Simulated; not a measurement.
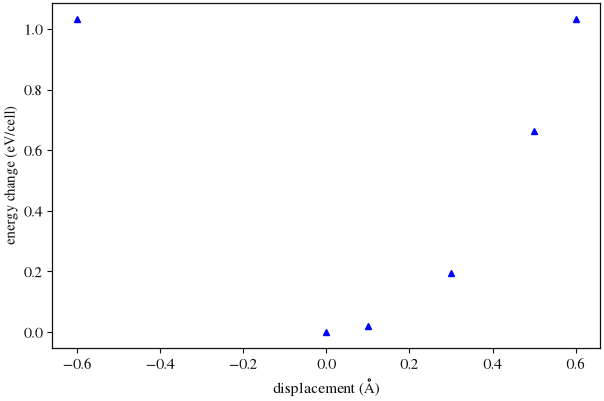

Plotted: energy change against displacement for NaCNO, space group Cm (No. 8).

Structure:
```
CELL_PARAMETERS angstrom
3.10302 -1.78956 -0.36915
3.10302 1.78956 -0.36915
-3.26233 0.00000 5.45407
ATOMIC_POSITIONS crystal
Na 0.99072 0.99072 0.48000
C 0.99786 0.99786 0.99232
N 0.16822 0.16822 0.22701
O 0.82320 0.82320 0.75067
```

Calculation: one atom of a crystal moved along a line, all else fixed, by plane-wave density functional theory with PAW datasets, free energies less that of the undisturbed cell; scalar-relativistic. Level: PBE with D3(BJ), no spin polarisation.

- wave cutoff: 420 eV
- k mesh: 8×8×6
- occupations: Gaussian
- smearing width: 0.05 eV
- k shift: (0, 0, 0) (mesh steps)
- start: relaxed
- moved atom: 4
- direction: (0, 1, 0) (Cartesian unit vector)

The points at displacement −0.4, 0.2 and 0.6 follow from computed ones by symmetry.

The points at displacement −0.4 Å, −0.2 Å, 0.2 Å and 0.4 Å are left out of the plot. What values does the calculation give there?

```
displacement (Å)  energy change (eV/cell)
            -0.4                     0.39
            -0.2                     0.08
             0.2                     0.08
             0.4                     0.39
```

Run times: 7 of the runs behind this (PBE+D3(BJ) single point; inputs of 4 atoms) took 14 to 24 s of wall time each (median 15 s), on one thread of Arm Neoverse V2. Launch command: `dft run input.yaml --threads 1 --pin off --max-ram 2560MiB --backend cpu --events-out ev --progress --plain --runs-dir out`. The hosts were shared, and the program was a development build.
